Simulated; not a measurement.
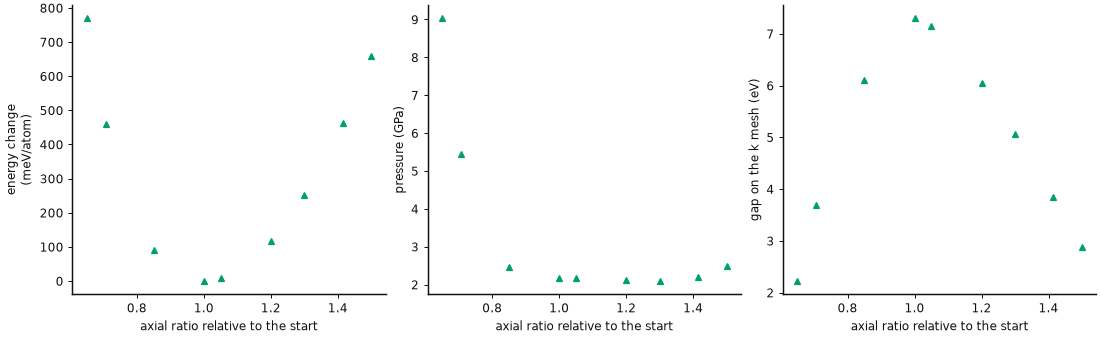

The figure shows the energy change, pressure and gap on the k mesh against relative axial ratio for CaF₂, space group Fm-3m (No. 225).

The given structure:
```yaml
crystal:
  lattice:
    - [0.00000, 2.73125, 2.73125]
    - [2.73125, 0.00000, 2.73125]
    - [2.73125, 2.73125, 0.00000]
  atoms:
    - { symbol: Ca, position: [0.00000, 0.00000, 0.00000] }
    - { symbol: F, position: [0.25000, 0.25000, 0.25000] }
    - { symbol: F, position: [0.75000, 0.75000, 0.75000] }
```

Method: deformation of a crystal at fixed volume, lengths along the axis scaled against those across it, fractional coordinates fixed, by plane-wave density functional theory with PAW datasets, free energies less that of the undisturbed cell, pressure positive in compression; scalar-relativistic. Level: PBE, no spin polarisation.

- wave cutoff: 420 eV
- k mesh: 8×8×8
- occupations: Gaussian
- smearing width: 0.05 eV
- k shift: (0, 0, 0) (mesh steps)
- start: as given
- path: tetragonal
- axis direction: (0, 0, 1) (Cartesian unit vector)

The points at relative axial ratio 0.780, 0.920, 0.960 and 1.100 are left out of the plot. What values does the calculation give there?

```
axial ratio relative to the start  energy change (meV/atom)  pressure (GPa)  gap on the k mesh (eV)
                            0.780                       220           3.252                   5.108
                            0.920                        23           2.217                   6.818
                            0.960                         6           2.185                   7.104
                            1.100                        31           2.172                   6.869
```

Limits of the calculation: reference crystal is not relaxed.

Cost: 13 of the runs behind this (PBE single point; inputs of 3 atoms) took 0.95 to 1.6 s of wall time each (median 1.1 s), on one thread of Arm Neoverse V1 or Intel Xeon 6975P-C (Granite Rapids). Launch command: `dft run input.yaml --threads 1 --pin off --max-ram 2560MiB --backend cpu --events-out ev --progress --plain --runs-dir out`. The hosts were shared, and the program was a development build.
